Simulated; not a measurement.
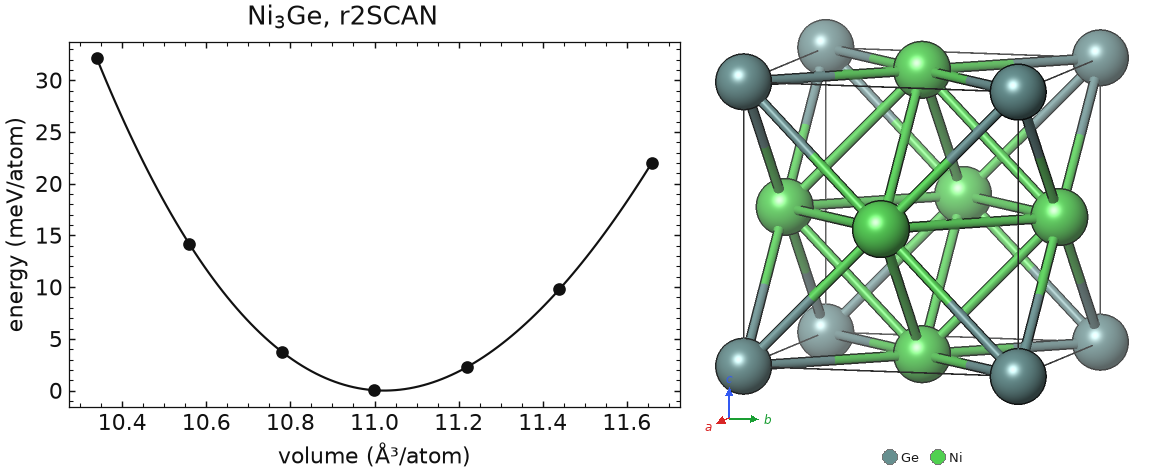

The figure shows the energy against volume for Ni₃Ge, space group Pm-3m (No. 221). The conventional cell is drawn beside the plot.

The given structure:
```cif
data_structure
_symmetry_space_group_name_H-M 'P 1'
_symmetry_Int_Tables_number 1
_cell_length_a 3.5303
_cell_length_b 3.5303
_cell_length_c 3.5303
_cell_angle_alpha 90.000
_cell_angle_beta 90.000
_cell_angle_gamma 90.000
_cell_volume 44.00
loop_
_atom_site_label
_atom_site_type_symbol
_atom_site_fract_x
_atom_site_fract_y
_atom_site_fract_z
_atom_site_occupancy
Ge1 Ge 0.00000 0.00000 0.00000 1
Ni1 Ni 0.50000 0.50000 0.00000 1
Ni2 Ni 0.00000 0.50000 0.50000 1
Ni3 Ni 0.50000 0.00000 0.50000 1
```

How it was computed, with an electronic-structure code: plane-wave DFT, collinear spins; energies at scaled volumes of the given cell, shape and fractions fixed, counted from the fit's minimum, third-order Birch-Murnaghan fit. Level: r2SCAN, collinear spin.

- k mesh: 8×8×8
- occupations: Fermi–Dirac
- smearing width: 0.05 eV
- potentials: built-in PAW
- wave cutoff: 500 eV
- density cutoff: 2000 eV

This calculation gives: equilibrium volume 11.02 Å³/atom and bulk modulus 214 GPa.

Now the level changes from r2SCAN to LDA. The second calculation uses wave cutoff 420.0 eV. How do these quantities change?

The equilibrium volume falls from 11.02 to 10.62 Å³/atom (−3.6 %) and the bulk modulus rises from 214 to 238 GPa (+11 %).

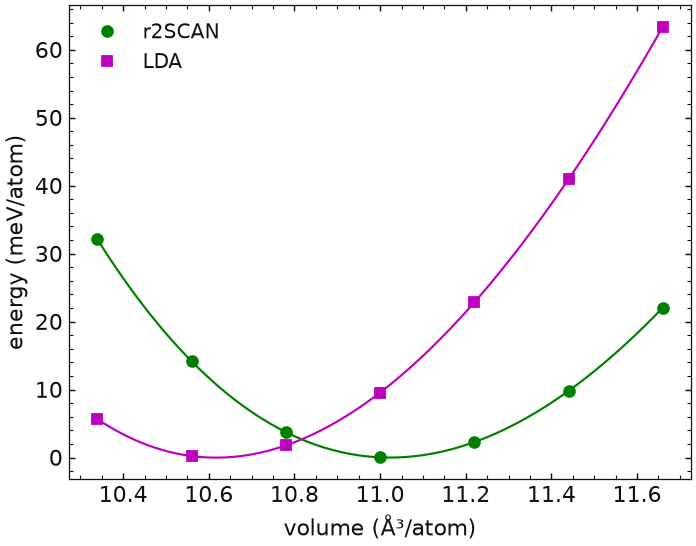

The two results together.

For r2SCAN, limits of the calculation: state may lie high.

V0 and the bulk modulus come from third-order Birch–Murnaghan fits.

Wall-clock times with 4 atoms in the input: LDA single point (7 runs), 5.5 to 7.1 s each; r2SCAN single point (7 runs), 26 to 52 s each; LDA equation of state, 42 s; r2SCAN equation of state, 3.7 min. They ran on 2 threads of Arm Neoverse V2. The times give a sense of scale, and aren't a controlled comparison. The hosts were shared with other jobs. The program was a development build.
